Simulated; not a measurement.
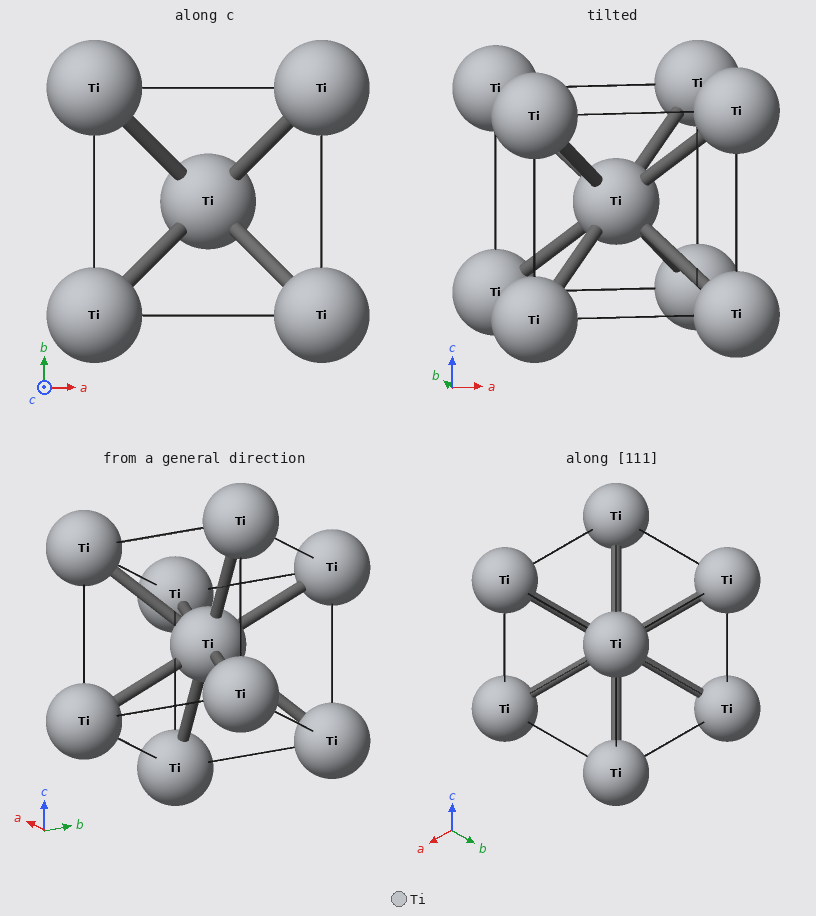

Structure drawing (ball-and-stick), viewed along the c axis, slightly off an axis, from a general direction and along [111]. The frame is the conventional unit cell; atoms at its boundary are shown with their periodic copies.

What is the cell content?

Answer. 2 (titanium), counting shared atoms by their share.

To which lattice type does it belong?

Answer. Body-centred cubic.

Identify the space group.

Answer. Im-3m (No. 229), with Ti on 2a.

Describe the connectivity.

Answer. The bonds build a three-dimensional framework.

Origin of the cell: a measured structure from the Crystallography Open Database. It was relaxed with DFT LDA, scalar-relativistic, plane waves, PAW under a constraint or pressure on the cell, so some stress remains.

At this level of theory the cell isn't at rest (compressed, at 22 GPa), so its distances can differ from those at equilibrium, the more so the softer the solid.

Cost: the LDA cell relaxation behind this took 6.3 s of wall time on one thread of AMD EPYC 9R45 (Zen 5), with a peak memory of 0.4 GiB. Command: `dft run input.yaml --threads 1 --pin off --max-ram 3072MiB --backend cpu --events-out ev --progress --plain --runs-dir out`. The host was shared, and the program was a development build.
